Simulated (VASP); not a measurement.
# A series of single points on TaN

System: TaN (P-6m2, 2 atoms in the cell).
Method: Kohn-Sham DFT of a periodic cell, PBE, VASP PAW PBE potentials, recommended, no spin polarisation (VASP 6.6.1).

The 7 runs differ only in the geometry, by an even scaling of the cell at fixed fractional positions. The structure derives from an entry of the Crystallography Open Database.

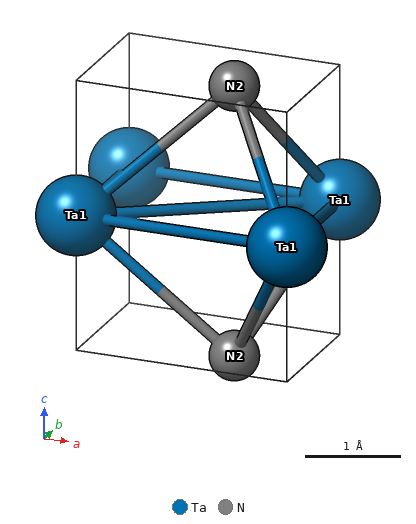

Figure 1. The structure of run 4 (ball-and-stick view of the cell of the calculation, seen slightly off an axis; atoms are numbered from 1 in the order of the input).

### INCAR of run 4
```
PREC = Accurate
ENCUT = 520
EDIFF = 1E-7
ISMEAR = -1
SIGMA = 0.05
LREAL = False
LASPH = True
NELM = 60
ALGO = Normal
ISIF = 2
LWAVE = False
LCHARG = True
GGA = PE
LELF = True
LVHAR = True
NBANDS = 15
```

### KPOINTS of run 4
```
regular mesh
0
Gamma
  10 10 9
```

### POSCAR of run 4
```
TaN
1.0
    2.9380000000      0.0000000000      0.0000000000
   -1.4690000000      2.5443826363      0.0000000000
    0.0000000000      0.0000000000      2.8830000000
Ta N
1 1
Direct
    0.0000000000      0.0000000000      0.5000000000
    0.6666666667      0.3333333333      0.0000000000
```

Command:
```bash
cat potpaw_PBE.64/Ta_pv/POTCAR potpaw_PBE.64/N/POTCAR > POTCAR
mpirun -np 1 vasp_std > vasp.out
```

Run 5 has the same physical settings and fractional positions; its lattice vectors (Å) are:
```
   2.957458    0.000000    0.000000
  -1.478729    2.561233    0.000000
   0.000000    0.000000    2.902093
```

### Results, with one run withheld

| run | volume per atom (Å³) | free energy per atom, from the lowest run given (meV) | pressure (GPa) |
| --- | --- | --- | --- |
| 1 | 10.129 | 71.23 | 30.99 |
| 2 | 10.345 | 35.82 | 21.54 |
| 3 | 10.560 | 12.48 | 13.05 |
| 4 | 10.776 | 0.00 | 5.39 |
| 5 | 10.991 | ? | ? |
| 6 | 11.207 | 3.34 | −7.67 |
| 7 | 11.422 | 17.31 | −13.24 |

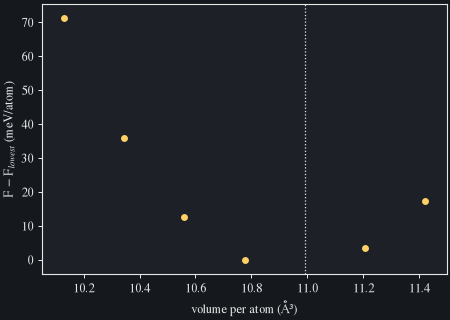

Figure 2. Free energy per atom of the runs given; the dotted line marks run 5.

Fit the runs given and predict run 5.

A cubic polynomial in V^(−2/3) (the Birch–Murnaghan form), fitted to the 6 runs given, misses them by at most 0.03 meV per atom. With x = V^(−2/3) − 0.20564 Å⁻², it reads F = 2.0875 + 3572 x + 6.372e+05 x² + 3.9737e+05 x³ (meV per atom). At run 5 it gives −2.74 meV per atom, and the run itself gives −2.72. The slope of the fit gives a pressure −dF/dV of −1.34 GPa there, and the run prints −1.49 GPa. The two needn't agree exactly: the fit is approximate, and the printed stress carries an error of its own. The fit has its minimum at 10.947 Å³ per atom, where V d²F/dV² gives 339 GPa. Cell shape and fractional positions are held, so this is the stiffness under even scaling; the relaxed bulk modulus wasn't computed.

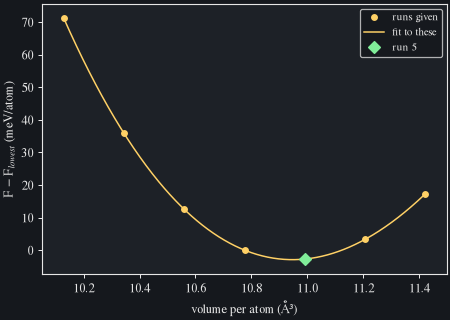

Figure 3. The fit and the withheld run.

### OSZICAR and lines of OUTCAR (run 5)
```
N       E                     dE             d eps       ncg     rms          rms(c)
DAV:   1     0.954554833843E+02    0.95455E+02   -0.87787E+03  2100   0.111E+03
DAV:   2    -0.219930165662E+02   -0.11745E+03   -0.11119E+03  2555   0.305E+02
DAV:   3    -0.249932986293E+02   -0.30003E+01   -0.29897E+01  2345   0.476E+01
DAV:   4    -0.250055279358E+02   -0.12229E-01   -0.12226E-01  2856   0.333E+00
DAV:   5    -0.250056000314E+02   -0.72096E-04   -0.72095E-04  2310   0.241E-01    0.226E+01
DAV:   6    -0.225443110089E+02    0.24613E+01   -0.40954E+00  2668   0.237E+01    0.943E+00
DAV:   7    -0.224756726725E+02    0.68638E-01   -0.56714E-01  2366   0.618E+00    0.671E+00
DAV:   8    -0.224548366106E+02    0.20836E-01   -0.16981E-01  2576   0.354E+00    0.165E+00
DAV:   9    -0.224464403544E+02    0.83963E-02   -0.17741E-02  2289   0.111E+00    0.185E-01
DAV:  10    -0.224464860069E+02   -0.45653E-04   -0.11798E-03  2569   0.379E-01    0.969E-02
DAV:  11    -0.224464290179E+02    0.56989E-04   -0.75701E-05  2373   0.903E-02    0.146E-02
DAV:  12    -0.224464285241E+02    0.49375E-06   -0.95707E-06  2422   0.281E-02    0.328E-03
DAV:  13    -0.224464285311E+02   -0.69908E-08   -0.12454E-07  2166   0.335E-03
   1 F= -.22446429E+02 E0= -.22446263E+02  d E =-.330970E-03
[... from OUTCAR:]
  free energy    TOTEN  =       -22.44642853 eV
  energy without entropy =      -22.44609756  energy(sigma->0) =      -22.44626305
 E-fermi :   8.1106     XC(G=0): -13.2372     alpha+bet :-14.8490
  free  energy   TOTEN  =       -22.4464285311 eV
  energy  without entropy=      -22.4460975614  energy(sigma->0) =      -22.44626305
```

Notes: Spin–orbit coupling is left out, which matters for Ta.

Wall-clock times with 2 atoms in the input: PBE single point, 10 s; PBE equation of state (6 runs), 11 to 14 s each. They ran on one MPI rank of Intel Xeon Platinum 8488C (Sapphire Rapids). The times give a sense of scale, and aren't a controlled comparison. The hosts were shared with other jobs.
